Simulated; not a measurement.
A series of calculations on AlGaN$_{2}$

## 1. Relaxation

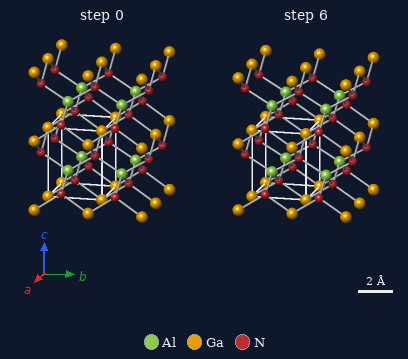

The structure of crystalline AlGaN2 (set up in P-4m2) before (left) and after (right) a relaxation, at one scale.

A ball-and-stick model of the cell of the calculation, repeated 2 × 2 × 2 with one cell outlined, seen slightly off an axis.

Case: biaxial strain in the a-b plane of +6.0 %; c and atoms relaxed.

Computed with DFT LDA, scalar-relativistic, plane waves, PAW. Settings: plane-wave cutoff 420 eV; k-point mesh 8 × 8 × 6; occupations gaussian; smearing width 0.02 eV; no spin polarisation; cell relaxed at fixed a, b, gamma; force threshold 0.008 eV/Å; at most 40 steps.

Question: Describe what moved and what it gained.

Answer: No atom moves by more than 0.005 Å relative to the cell. The drawn cell changes as follows: a = b unchanged at 3.302 Å, c 4.226 → 4.056 Å (−4.0 %); the volume changes by −4.0 %. Some distances before and after: Al–N 1.935 → 1.912 Å, Ga–N 1.987 → 1.964 Å. Among the angles between lasting bonds that change: N–Al–N 117.2° → 119.5°, Al–N–Al 117.2° → 119.5°. The space group stays P-4m2 (No. 115). Over 4 accepted moves (6 points after the start) the energy falls by 11.0 meV per atom. The largest force component goes from 0.0054 to 0.00081 eV/Å. The pressure goes from −14.67 to −8.95 GPa. The SCF was repeated twice at an unchanged geometry on a basis and grid sized afresh for the cell, which shifted the energy by 1.3 meV per atom at most. The run took 37 s on 1 thread of Arm Neoverse V1, with other jobs on the host, peak memory 0.35 GiB.

## 2. Relaxation

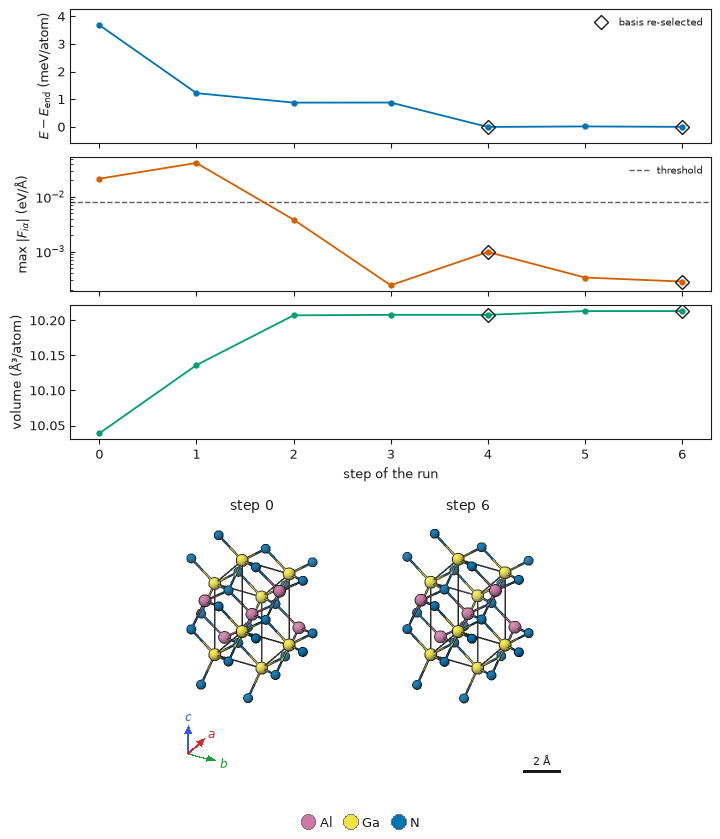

First and last geometry of a relaxation of solid AlGaN2 (set up in P-4m2), with the history of the run. A ball-and-stick model of the cell of the calculation, seen from a free direction.

Case: biaxial strain in the a-b plane of -4.0 %; c and atoms relaxed.

These are results of an electronic-structure code, DFT LDA, scalar-relativistic, plane waves, PAW, not measurements. Set-up: plane-wave cutoff 420 eV; k-point mesh 8 × 8 × 6; occupations gaussian; smearing width 0.02 eV; no spin polarisation; cell relaxed at fixed a, b, gamma; force threshold 0.008 eV/Å; at most 40 steps.

> Did the run converge, and what did it change?

It converged. No atom moves by more than 0.005 Å relative to the cell. The drawn cell changes as follows: a = b unchanged at 2.991 Å, c 4.490 → 4.568 Å (+1.7 %); the volume changes by +1.7 %. Near-neighbour distances that change, for instance: Al–N 1.845 → 1.857 Å, Ga–N 1.895 → 1.907 Å. The space group stays P-4m2 (No. 115). After 4 accepted moves (6 points after the start) the energy has fallen by 3.7 meV per atom. The largest force component goes from 0.022 to 0.00028 eV/Å. The pressure goes from 13.20 to 8.71 GPa. At 2 points the geometry stayed and the basis and grid were re-selected for the new cell (energy shift of 0.9 meV per atom at most each time).

## 3. A change

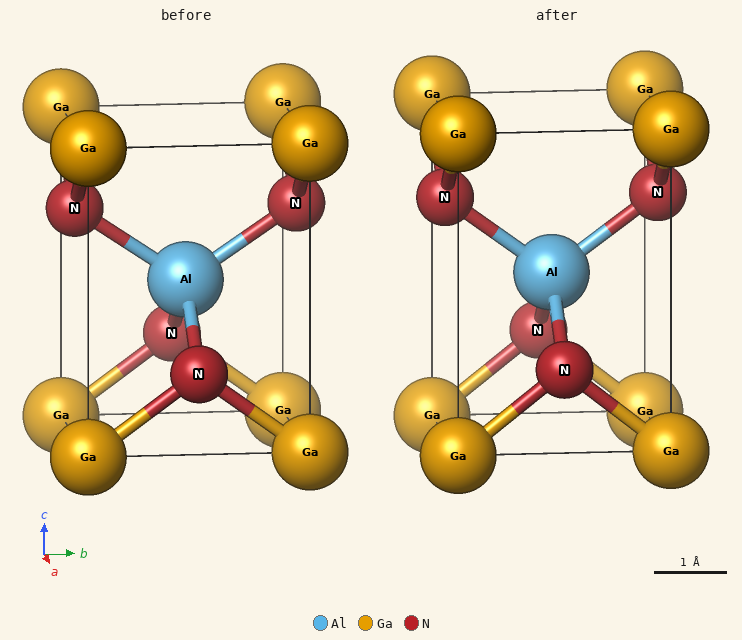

Left: crystalline AlGaN2 (set up in P-4m2). Right: the same structure after one change, at the same scale. Style: ball-and-stick. Shown: the cell of the calculation, from a free direction.

These are results of an electronic-structure code, DFT LDA, scalar-relativistic, plane waves, PAW, not measurements. (plane-wave cutoff 420 eV; k-point mesh 8 × 8 × 6; occupations gaussian; smearing width 0.02 eV; no spin polarisation)

Q: What was changed?

A: Biaxial strain in the a–b plane, −4.0 %, is applied. The c axis and the atoms are relaxed.

Q: What does the change do?

A: The energy rises by 32.9 meV per atom. Pressure: 0.0 GPa before, 8.7 GPa after. The principal stresses (compression positive) are 0.0 GPa along c and 13.1 GPa across it. The volume changes by −4.0 %, with a = b 3.115 → 2.991 Å (−4.0 %), c 4.384 → 4.568 Å (+4.2 %). The largest moves relative to the cell, 0.004 Å, are those of N atoms. Al and Ga stay in place. Among the bonded contacts that change: Ga–N 1.930 → 1.907 Å, Al–N 1.880 → 1.857 Å. The space group stays P-4m2 (No. 115).

## 4. Series

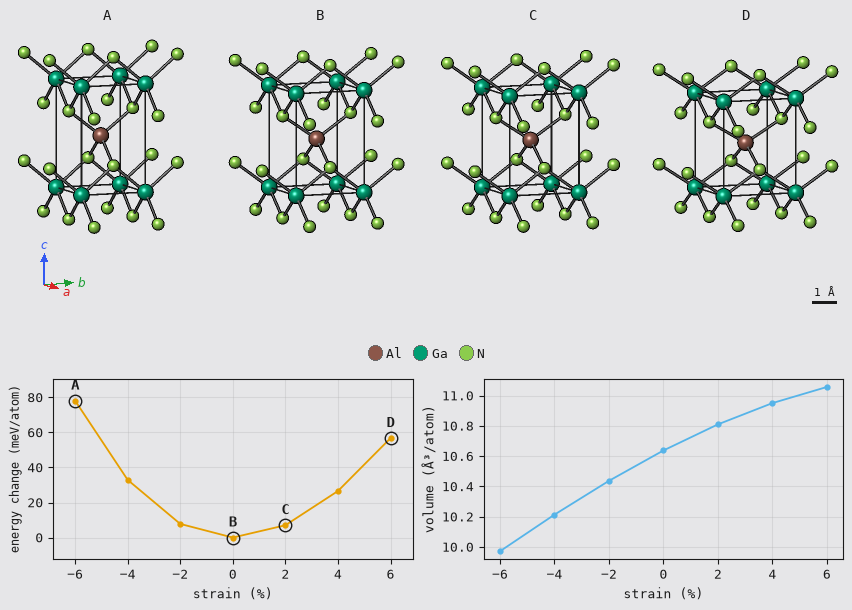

Members of a series of calculations on a crystal of AlGaN$_{2}$ (set up in P-4m2), marked on the first curve. Style: ball-and-stick. Shown: the cell of the calculation, slightly off an axis.

These are results of DFT LDA, scalar-relativistic, plane waves, PAW, not measurements. Settings: plane-wave cutoff 420 eV; k-point mesh 8 × 8 × 6; occupations gaussian; smearing width 0.02 eV; no spin polarisation.

### Describe the series.

Biaxial strain in the a–b plane, c and atoms relaxed. A (strain −6.0 %): energy change 78.1 meV/atom, volume 9.97 Å³ per atom. B (strain 0.0 %): energy change 0.0 meV/atom, volume 10.64 Å³ per atom. C (strain 2.0 %): energy change 7.0 meV/atom, volume 10.81 Å³ per atom. D (strain 6.0 %): energy change 56.7 meV/atom, volume 11.06 Å³ per atom. The rest compares A with D. The volume changes by +10.9 %, with a = b 2.928 → 3.302 Å (+12.8 %), c 4.651 → 4.056 Å (−12.8 %). Near-neighbour distances before and after: Ga–N 1.895 → 1.964 Å, Al–N 1.845 → 1.912 Å.
